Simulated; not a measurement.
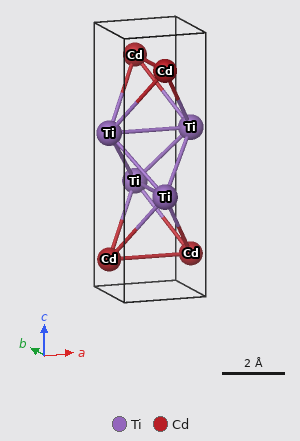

Normal modes of solid TiCd, space group P4/nmm (No. 129), at the zone centre. Style: ball-and-stick. Shown: the cell of the calculation, slightly off an axis.

Computed with an electronic-structure code, DFT LDA, scalar-relativistic, plane waves, PAW.

Input
```yaml
crystal:
  lattice:
    - [2.8285718668, 0.0, 0.0]
    - [0.0, 2.8285718668, 0.0]
    - [0.0, 0.0, 8.7544283389]
  atoms:
    - { symbol: Ti, position: [0.0, 0.5, 0.6113778688] }
    - { symbol: Ti, position: [0.5, 0.0, 0.3886221312] }
    - { symbol: Cd, position: [0.0, 0.5, 0.1328780991] }
    - { symbol: Cd, position: [0.5, 0.0, 0.8671219009] }
basis:
  ecutwfc: 420
kpoints:
  mp_grid: { grid: [14, 14, 6] }
hamiltonian:
  xc: lda
scf:
  occupations: { method: fermi_dirac, width: 0.15 }
output:
  eigenvalues: true
phonons:
  method: dfpt
  eigenvectors: true
```

Run as
```bash
dft run input.yaml --threads 1 --pin off --max-ram 3072MiB --backend cpu --events-out ev --progress --plain --runs-dir out
```

The frequencies depend somewhat on the k-mesh and the smearing.

List the optical modes.

The calculation's cell holds 4 atoms, so there are 9 optical modes, in 6 levels. The optical modes span 2E_g + E_u + 2A₁g + A₂u. No level is unstable.

```csv
level,symmetry,frequency (cm⁻¹),activity
1,E_g,67,Raman-active
2,E_u,107,infrared-active
3,A₁g,128,Raman-active
4,A₂u,161,infrared-active
5,E_g,176,Raman-active
6,A₁g,274,Raman-active
```

In this calculation the crystal has no gap, so free carriers would screen its infrared response.

The displacement patterns (one member of each degenerate set):

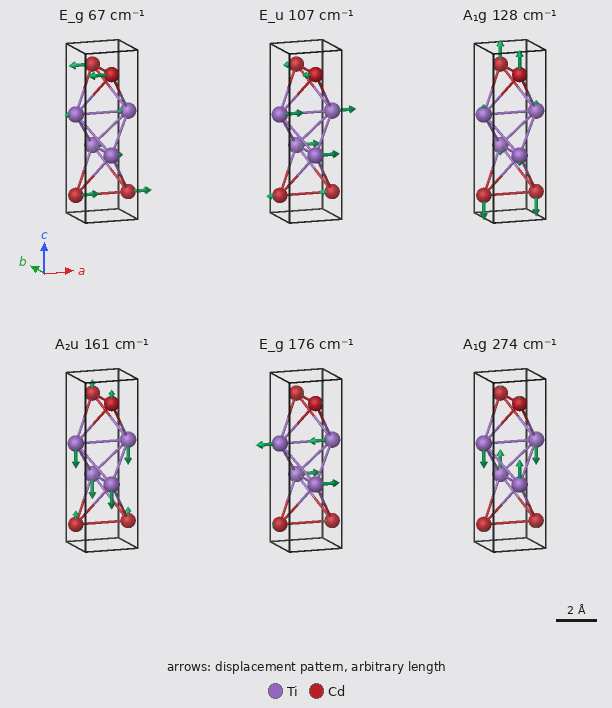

Time and hardware: a run of the LDA phonon calculation behind this took 99 s of wall time on one thread of AMD EPYC 9R45 (Zen 5), with a peak memory of 2.1 GiB. The host was shared, and the program was a development build.
